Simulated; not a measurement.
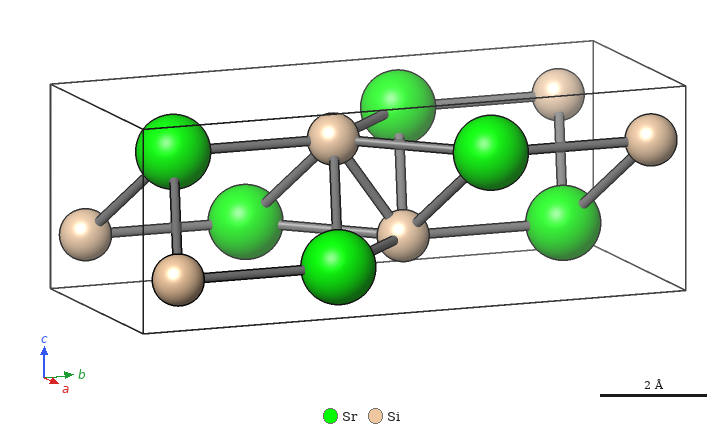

View slightly off an axis, drawn as a ball-and-stick model. The wireframe shows the conventional unit cell.

Bonding distances used: Si–Si up to 2.58 Å, Si–Sr up to 3.98 Å (cut-off distances).

Read off the composition.

SrSi. The cell holds 4 Sr, 4 Si, counting shared atoms by their share.

What lattice type does the structure have?

Base-centred orthorhombic.

Which of the 230 space groups is it?

Cmcm (No. 63), with Sr on 4c and Si on 4c.

What is the topology of the bonding, in broad terms?

With all bonds counted the structure is a three-dimensional framework. Leaving out the bonds to Sr, what remains is Si chains along [001].

Provenance: a structure based on an entry of the Crystallography Open Database. It was relaxed at fixed volume with the program, DFT PBEsol, scalar-relativistic, plane waves, PAW.

Time and hardware: the PBEsol fixed-volume relaxation behind this (4 atoms in its input) needed 95 s of wall time on one thread of Arm Neoverse V2, with a peak memory of 0.58 GiB. The host was shared with other jobs. The program was a development build.
